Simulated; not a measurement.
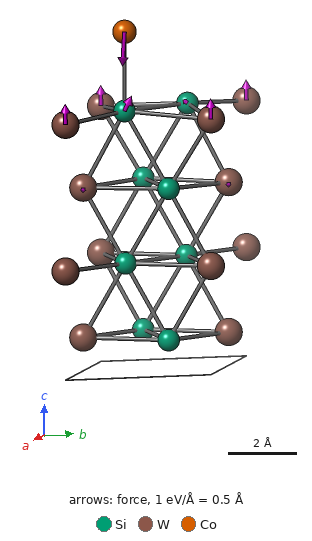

Starting geometry of a slab of composition CoSi8W4 (cut from the I4/mmm phase) with the computed forces as purple arrows. Style: ball-and-stick. Shown: the cell of the calculation, outlined in the plane, without the vacuum, slightly off an axis.

Case: Co put at a top Si site. The slab is the (1 1 0) face of Si2W with Co on it. 6 atoms are held fixed.

These are results of an electronic-structure code, DFT PBEsol, scalar-relativistic, plane waves, PAW, not measurements.

Input file:
```yaml
crystal:
  lattice:
    - [4.5290183145, 0.0, 0.0]
    - [-2.2645091572, 3.9078662647, 0.0]
    - [0.0, 0.0, 25.7935274717]
  atoms:
    - { symbol: Si, position: [0.1655010553, 0.3310021107, 0.3295400371] }
    - { symbol: Si, position: [0.8344989446, 0.6689978893, 0.3295400371] }
    - { symbol: W, position: [0.5, 0.0, 0.3295400371] }
    - { symbol: Si, position: [0.6655010554, 0.3310021107, 0.417333735] }
    - { symbol: Si, position: [0.3344989446, 0.6689978893, 0.417333735] }
    - { symbol: W, position: [0.0, 0.0, 0.417333735] }
    - { symbol: Si, position: [0.166012582, 0.332025164, 0.5057372093] }
    - { symbol: Si, position: [0.833987418, 0.667974836, 0.5057372093] }
    - { symbol: W, position: [0.5, 0.0, 0.5038736397] }
    - { symbol: Si, position: [0.6614333144, 0.3228666288, 0.594508978] }
    - { symbol: Si, position: [0.3385666856, 0.6771333712, 0.594508978] }
    - { symbol: W, position: [0.0, 0.0, 0.5880120839] }
    - { symbol: Co, position: [0.6614333144, 0.3228666288, 0.6867801884], spin: 3.0 }
basis:
  ecutwfc: 420
kpoints:
  mp_grid: { grid: [7, 7, 1] }
hamiltonian:
  xc: pbesol
scf:
  occupations: { method: gaussian, width: 0.1 }
output:
  forces: true
  eigenvalues: true
  populations: true
  write_density: true
  write_potential: true
  elf: true
  volumetric_format: npy
magnetization:
  spin_polarized: true
relax:
  adjacent_minimum: "off"
  f_tol: 0.03
  max_steps: 70
  constraints: [{ sites: [0, 1, 2, 3, 4, 5] }]
efield:
  axis: 3
  dipole_correction: true
  ramp_width: 0.04
```

Command:
```bash
dft run input.yaml --threads 1 --pin off --max-ram 2560MiB --backend cpu --events-out ev --progress --plain --runs-dir out
```

Q: What follows when this structure is relaxed?

A: It isn't relaxed: the largest force vector, on Co13, is 2.12 eV/Å. The final displacements follow the starting forces only in part (cosine between the two patterns 0.46). Over 11 geometry steps the energy falls by 1.938 eV per cell of the calculation. Largest force component left free by the constraints: 2.1 eV/Å at the start, 0.0028 eV/Å at the end. The largest move is that of Co13, 1.47 Å at 59° to the normal (−c side). Largest moves by element: Co 1.47 Å, Si 0.10 Å, W 0.07 Å. The cell doesn't change. Near-neighbour distances that change, for instance: Si11–Co13 3.469 → 2.149 Å, W12–Co13 3.635 → 2.843 Å, Si10–Co13 2.380 → 2.149 Å, Si10–Si11 2.523 → 2.696 Å. New near contacts form: Si11–Co13 (3.47 → 2.15 Å). Cost: 33 min on 1 thread of Arm Neoverse V2, with other jobs on the host, peak memory 1.2 GiB.

Limits of the set-up: the periodic images lie only 4.5 Å apart, so the values are limited by the cell's size.
